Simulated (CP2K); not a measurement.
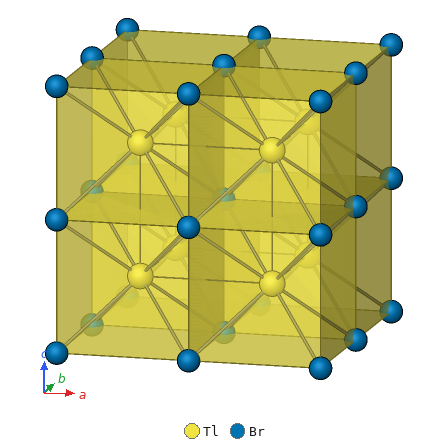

System: TlBr, space group Pm-3m (No. 221). The picture shows the conventional cell.

The given structure:
```
Tl Br
1.0
     3.98000    0.00000    0.00000
     0.00000    3.98000    0.00000
     0.00000    0.00000    3.98000
Tl Br
1 1
Direct
  0.00000 0.00000 0.00000
  0.50000 0.50000 0.50000
```

How it was computed, with CP2K 2026.2: DFT in Gaussian orbitals with a plane-wave density, no spin polarisation; energies at scaled volumes of the given cell, shape and fractions fixed, counted from the fit's minimum, third-order Birch-Murnaghan fit. Level: PBEsol.

- k mesh: 7×7×7
- occupations: Fermi–Dirac
- smearing width: 0.0259 eV
- potentials: GTH PBE with UZH TZVP basis
- density cutoff: 6123 eV
- program settings: ngrids 4, basis sets Tl TZVP-MOLOPT-PBE-GTH-q13, basis sets Br TZVP-MOLOPT-PBE-GTH-q7, cutoff ry 450 Ry, rel cutoff ry 60 Ry

What does the calculation give for the energy and pressure against volume? The volume takes the values 29.63, 30.26, 30.89, 31.52, 32.15, 32.78, 33.41 Å³/atom.

A third-order Birch–Murnaghan fit gives V0 = 30.35 Å³/atom, B0 = 26.6 GPa and B′ = 5.2. The energy is 1.48 meV/atom at volume 29.63 Å³/atom and 21.01 meV/atom at 33.41 Å³/atom; the lowest computed point is at volume 30.26 Å³/atom (0.02 meV/atom). The pressure falls from 0.68 GPa at volume 29.63 Å³/atom to −1.99 GPa at 33.41 Å³/atom, and changes sign near 30.36 Å³/atom.

```csv
volume (Å³/atom),energy (meV/atom),pressure (GPa)
29.63,1.48,0.68
30.26,0.02,0.08
30.89,0.77,-0.45
31.52,3.47,-0.91
32.15,7.88,-1.32
32.78,13.79,-1.68
33.41,21.01,-1.99
```

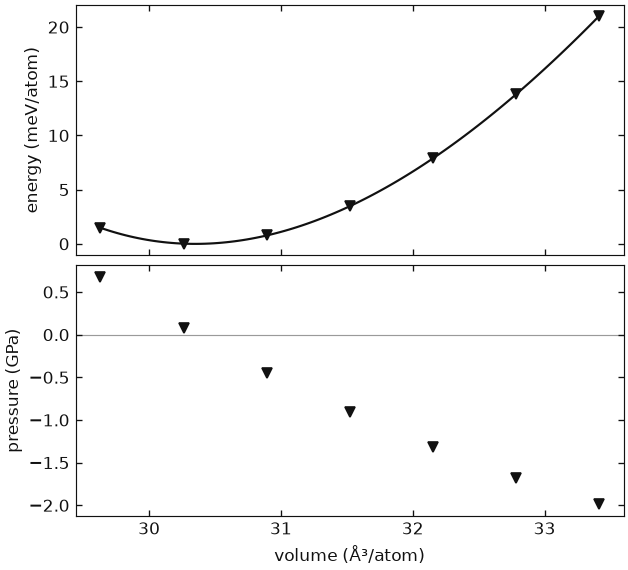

Limits of the calculation: spin-orbit coupling left out, heavy elements.

Run time: the PBEsol equation of state behind this (2 atoms in its input) took 2.1 min of wall time on 2 threads of Arm Neoverse V1. The host was shared with other jobs.
